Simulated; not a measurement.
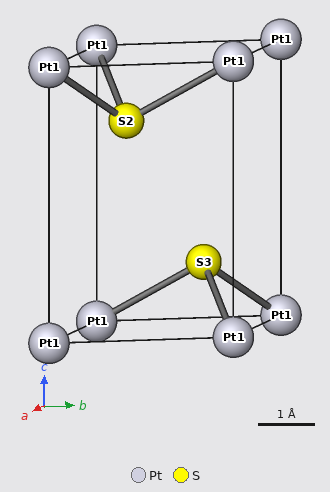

The structure as given in the input (ball-and-stick view of the cell of the calculation, seen slightly off an axis; atoms are numbered from 1 in the order of the input). An atom can appear more than once, as a periodic image.

**What a change does: single-point calculation on PtS2**

System: PtS2 (P-3m1, 3 atoms in the cell).
Method of run A: Kohn-Sham DFT of a periodic cell, PBE, built-in PAW, no spin polarisation.

The structure derives from an entry of the Crystallography Open Database. Text and figures count atoms from 1; the logs count them from 0 in places.

**Input file, run A**
```yaml
crystal:
  lattice:
    - [3.472336, 0.0, 0.0]
    - [-1.736168, 3.0071311865, 0.0]
    - [0.0, 0.0, 5.0388]
  atoms:
    - { symbol: Pt, position: [0.0, 0.0, 0.0] }
    - { symbol: S, position: [0.6666666667, 0.3333333333, 0.773] }
    - { symbol: S, position: [0.3333333333, 0.6666666667, 0.227] }
hamiltonian:
  xc: pbe
  pseudopotentials: { kind: paw }
kpoints:
  mp_grid: { grid: [7, 7, 5] }
scf:
  occupations: { method: fermi_dirac, width: 0.05 }
output:
  forces: true
  stress: true
  eigenvalues: true
```

Command:
```bash
dft run input.yaml --threads 2 --pin off --max-ram 5632MiB --backend cpu --events-out ev --progress --plain --runs-dir out
```

Hardware: 2 threads of Arm Neoverse V1, 24 GiB of memory available, shared host.

**Output, shortened to warnings, some set-up lines, iterations and results (run A)**
```
Basis set: ecut = 420 eV, 1031 PW (Γ), exchange–correlation on 48×48×72 points (8 copies of the dense FFT grid, shifted against one another)
Symmetry: 12 space group operations
k-points: 32 of 245
Initial density: superposition of atomic densities (neutral atoms: chi_scale 0, normalization atom), corrected by the library's trained network
[...]
SCF iter   1: F=—  HF=-14327.822766 eV  |F-HF|=—  |Δ(HF+E_count)|=         —  Δρ=3.61e-3  dr2=6.89e-3  ethr=1.77e-3  ⟨swp⟩=5.7  Hψ=3131  notcnv=0
SCF iter   2: F=—  HF=-14327.821976 eV  |F-HF|=—  |Δ(HF+E_count)|=   7.89e-4  Δρ=1.92e-3  dr2=2.54e-3  ethr=2.30e-5  ⟨swp⟩=2.1  Hψ=1009  notcnv=0
SCF iter   3: F=—  HF=-14327.821956 eV  |F-HF|=—  |Δ(HF+E_count)|=   2.00e-5  Δρ=5.79e-4  dr2=2.08e-4  ethr=8.48e-6  ⟨swp⟩=2.0  Hψ=959  notcnv=0
SCF iter   4: F=—  HF=-14327.821938 eV  |F-HF|=—  |Δ(HF+E_count)|=   1.81e-5  Δρ=2.32e-4  dr2=2.57e-5  ethr=6.94e-7  ⟨swp⟩=2.8  Hψ=927  notcnv=0
SCF iter   5: F=—  HF=-14327.821939 eV  |F-HF|=—  |Δ(HF+E_count)|=   7.75e-7  Δρ=8.13e-5  dr2=5.90e-6  ethr=8.58e-8  ⟨swp⟩=2.0  Hψ=923  notcnv=0
SCF iter   6: F=—  HF=-14327.821939 eV  |F-HF|=—  |Δ(HF+E_count)|=   2.56e-7  Δρ=3.18e-5  dr2=7.83e-7  ethr=1.97e-8  ⟨swp⟩=2.0  Hψ=894  notcnv=0
SCF iter   7: F=-14327.821940 eV  HF=-14327.821940 eV  |F-HF|=1.85e-8  |Δ(HF+E_count)|=   2.49e-7  Δρ=4.55e-6  dr2=1.09e-8  ethr=3.33e-10  ⟨swp⟩=3.0  Hψ=2558  notcnv=0
SCF 1 converged in 7 iterations: F = -14327.821940 eV  dr2 = 1.09e-8
SCF converged after 7 iterations
Free energy (F): -14327.821940 eV
Harris-Foulkes:  -14327.821940 eV  (|F-HF|=1.85e-8)
Internal energy: -14327.821935 eV  (E = F + TS)
E sigma→0 (E₀):  -14327.821937 eV
Entropy (-TS):   -0.000004 eV (-0.001 meV/atom)
Fermi energy:    12.190392 eV
--- Per-component energies (eV) ---
  E_band       = -304.148108
  E_kinetic    = 859.494765
  E_local      = -3128.389452  (includes V_loc(G=0)·N_el)
  E_nonlocal   = 255.138250
  E_hartree    = 1245.156636
  E_xc         = -459.417219
  E_vxc        = -482.344282  (∫ρ·V_xc dr)
  E_paw        = -10654.400661  (= ΣΔE_a)
  E_vpaw       = -298.360015  (= ΣTr[D̂ρ^β])
  E_aug_tail   = 0.000194  (compensation charges beyond the density's cutoff)
  E_ewald      = -2445.404448
  E_smearing   = -0.000004  (= −TS)
  E_closure    = -0.000000  (closes the sum)
  Σ components = -14327.821940   (vs F -14327.821940, Δ=0.00e0)
--- Forces (eV/Å), atoms counted from 1 ---
  atom   1  Pt    -0.00000000     0.00000000     0.00000000
  atom   2  S      0.00000000    -0.00000000    -1.94351284
  atom   3  S     -0.00000000     0.00000000     1.94351284
  max |Σ_I F_I| component: 9.25e-18 eV/Å
--- Stress (GPa, compression-positive) ---
       22.809395      -0.000000       0.000000
       -0.000000      22.809395       0.000000
       -0.000000       0.000000      16.275151
  P = ⅓ Tr σ = 20.6313 GPa (206.313 kbar)
```

The input of run B differs as follows (lines with − go, lines with + come):
```diff
-    - [3.472336, 0.0, 0.0]
-    - [-1.736168, 3.0071311865, 0.0]
+    - [3.684928, 0.0, 0.0]
+    - [-1.842464, 3.1912412591, 0.0]
```

What does this change do to the results?

With the same functional and potentials, run B lies 112.8 meV per atom lower. The gap on the mesh goes from 0.99 to 0.68 eV. The pressure goes from 20.63 to −1.55 GPa. The largest force goes from 1.944 to 0.222 eV/Å. The volume per atom goes from 17.54 to 19.75 Å³. The number of SCF iterations is the same. The plane waves at Γ go from 1031 to 1157.

**Output, shortened to warnings, some set-up lines, iterations and results (run B)**
```
Basis set: ecut = 420 eV, 1157 PW (Γ), exchange–correlation on 50×50×72 points (8 copies of the dense FFT grid, shifted against one another)
Symmetry: 12 space group operations
k-points: 32 of 245
Initial density: superposition of atomic densities (neutral atoms: chi_scale 0, normalization atom), corrected by the library's trained network
[...]
SCF iter   1: F=—  HF=-14328.159938 eV  |F-HF|=—  |Δ(HF+E_count)|=         —  Δρ=2.96e-3  dr2=4.90e-3  ethr=1.77e-3  ⟨swp⟩=5.4  Hψ=3029  notcnv=0
SCF iter   2: F=—  HF=-14328.160151 eV  |F-HF|=—  |Δ(HF+E_count)|=   2.13e-4  Δρ=1.52e-3  dr2=1.66e-3  ethr=1.63e-5  ⟨swp⟩=2.3  Hψ=1089  notcnv=0
SCF iter   3: F=—  HF=-14328.160224 eV  |F-HF|=—  |Δ(HF+E_count)|=   7.27e-5  Δρ=4.97e-4  dr2=1.85e-4  ethr=5.55e-6  ⟨swp⟩=2.0  Hψ=972  notcnv=0
SCF iter   4: F=—  HF=-14328.160203 eV  |F-HF|=—  |Δ(HF+E_count)|=   2.11e-5  Δρ=1.81e-4  dr2=1.85e-5  ethr=6.16e-7  ⟨swp⟩=2.8  Hψ=936  notcnv=0
SCF iter   5: F=—  HF=-14328.160266 eV  |F-HF|=—  |Δ(HF+E_count)|=   6.28e-5  Δρ=5.66e-5  dr2=3.47e-6  ethr=6.15e-8  ⟨swp⟩=2.0  Hψ=893  notcnv=0
SCF iter   6: F=—  HF=-14328.160266 eV  |F-HF|=—  |Δ(HF+E_count)|=   4.44e-7  Δρ=2.38e-5  dr2=4.50e-7  ethr=1.16e-8  ⟨swp⟩=2.0  Hψ=881  notcnv=0
SCF iter   7: F=-14328.160266 eV  HF=-14328.160266 eV  |F-HF|=1.23e-8  |Δ(HF+E_count)|=   1.58e-7  Δρ=3.04e-6  dr2=5.19e-9  ethr=3.33e-10  ⟨swp⟩=6.0  Hψ=2779  notcnv=0
SCF 1 converged in 7 iterations: F = -14328.160266 eV  dr2 = 5.19e-9
SCF converged after 7 iterations
Free energy (F): -14328.160266 eV
Harris-Foulkes:  -14328.160266 eV  (|F-HF|=1.23e-8)
Internal energy: -14328.160195 eV  (E = F + TS)
E sigma→0 (E₀):  -14328.160231 eV
Entropy (-TS):   -0.000071 eV (-0.024 meV/atom)
Fermi energy:    9.951904 eV
--- Per-component energies (eV) ---
  E_band       = -349.938851
  E_kinetic    = 847.722852
  E_local      = -3167.891235  (includes V_loc(G=0)·N_el)
  E_nonlocal   = 255.202662
  E_hartree    = 1244.449932
  E_xc         = -454.995559
  E_vxc        = -476.412007  (∫ρ·V_xc dr)
  E_paw        = -10653.708558  (= ΣΔE_a)
  E_vpaw       = -297.458686  (= ΣTr[D̂ρ^β])
  E_aug_tail   = 0.000197  (compensation charges beyond the density's cutoff)
  E_ewald      = -2398.940486
  E_smearing   = -0.000071  (= −TS)
  E_closure    = -0.000000  (closes the sum)
  Σ components = -14328.160266   (vs F -14328.160266, Δ=0.00e0)
--- Forces (eV/Å), atoms counted from 1 ---
  atom   1  Pt     0.00000000     0.00000000     0.00000000
  atom   2  S      0.00000000    -0.00000000    -0.22243235
  atom   3  S     -0.00000000     0.00000000     0.22243235
  max |Σ_I F_I| component: 6.94e-18 eV/Å
--- Stress (GPa, compression-positive) ---
       -3.515500      -0.000000      -0.000000
       -0.000000      -3.515500       0.000000
       -0.000000       0.000000       2.392637
  P = ⅓ Tr σ = -1.5461 GPa (-15.461 kbar)
```

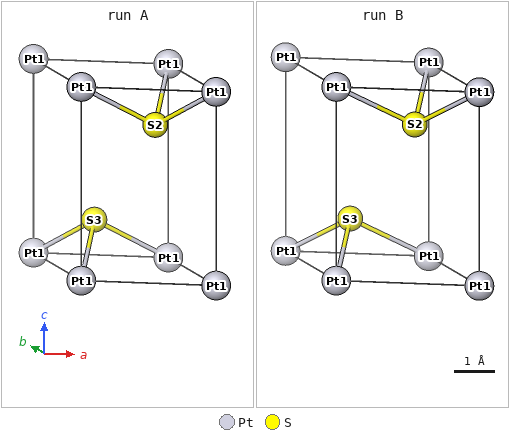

The two input geometries at one scale (ball-and-stick view of the cell of the calculation, seen slightly off an axis). No atom moves by more than 0.005 Å relative to the cell. Cell: a = b 3.472 → 3.685 Å (+6.1 %), c stays at 5.039 Å. Volume +12.6 %. Among the contacts that change: Pt1–S2 2.308 → 2.415 Å.

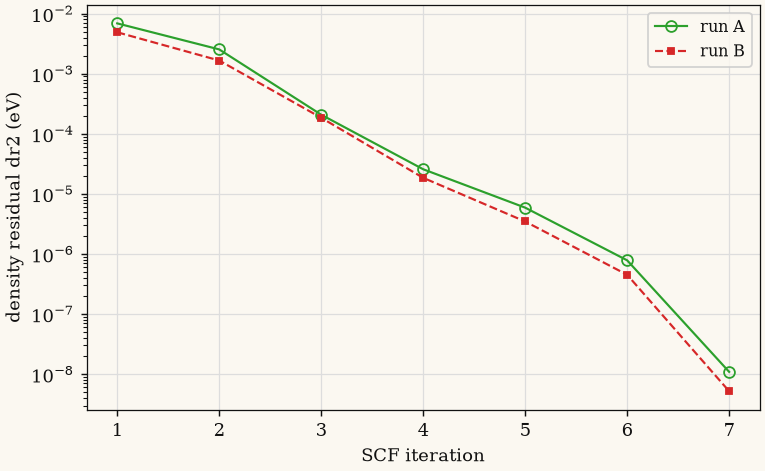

Convergence of the two runs: density residual dr2 against the SCF iteration. Run A takes 7 iterations in all, and run B takes 7.

**The two runs side by side**

| quantity | run A | run B |
| --- | --- | --- |
| outcome | converged | converged |
| free energy per atom (eV) | −4775.9406 | −4776.0534 |
| gap on the mesh (eV) | 0.99 | 0.68 |
| pressure (GPa) | 20.63 | −1.55 |
| volume per atom (Å³) | 17.54 | 19.75 |
| largest force (eV/Å) | 1.944 | 0.222 |
| SCF iterations | 7 | 7 |
| irreducible k-points | 32 | 32 |
| plane waves at Γ | 1031 | 1157 |
| wall time (shared host) | 1 s | 1.1 s |

For both runs: Spin–orbit coupling is left out, which matters for Pt. For run A: The cell is under a pressure of 21 GPa at this level, so it is not at its volume of zero pressure.
